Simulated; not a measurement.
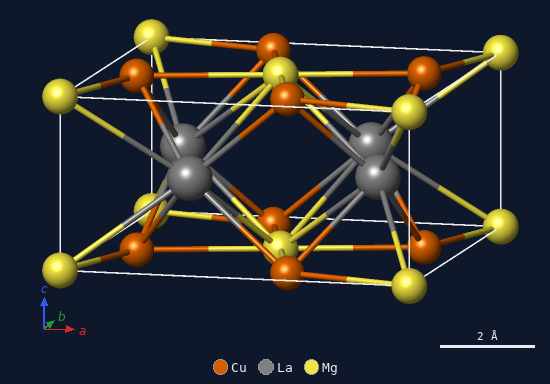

Drawn in the ball-and-stick manner and seen slightly off an axis. The box is the conventional unit cell; atoms on or close to its faces, edges and corners are drawn wherever they repeat.

Edges and angles: a = 7.75 Å, b = 7.75 Å, c = 3.79 Å, α = 90.00°, β = 90.00°, γ = 90.00°.

A stick is drawn for Cu–Cu up to 2.93 Å, Cu–La up to 3.30 Å, Cu–Mg up to 3.33 Å, La–Mg up to 3.54 Å (cut-off distances).

Formula?

Answer. La₂MgCu₂. The cell holds 4 La, 2 Mg, 4 Cu, counting shared atoms by their share.

What space-group symmetry does the structure have?

Answer. P4/mbm (No. 127), with Cu on 4g, La on 4h and Mg on 2a.

How far does the bonding extend?

Answer. The bonds build a three-dimensional framework.

The structure was taken from a structure as deposited in the Crystallography Open Database, scaled to 97.7 % of the listed volume. Atoms and cell were optimised with DFT, PAW plane waves, r2SCAN.

At this level of theory the cell isn't at rest (compressed, at 5 GPa), so its distances can differ from those at equilibrium, the more so the softer the solid.

Run time: the run behind this (10 atoms in its input) took 8.4 min of wall time on 2 threads of Arm Neoverse V1. Launch command: `dft run input.yaml --threads 2 --pin off --max-ram 3584MiB --backend cpu --events-out ev --progress --plain --runs-dir out`. The host was shared with other jobs. The program was a development build.
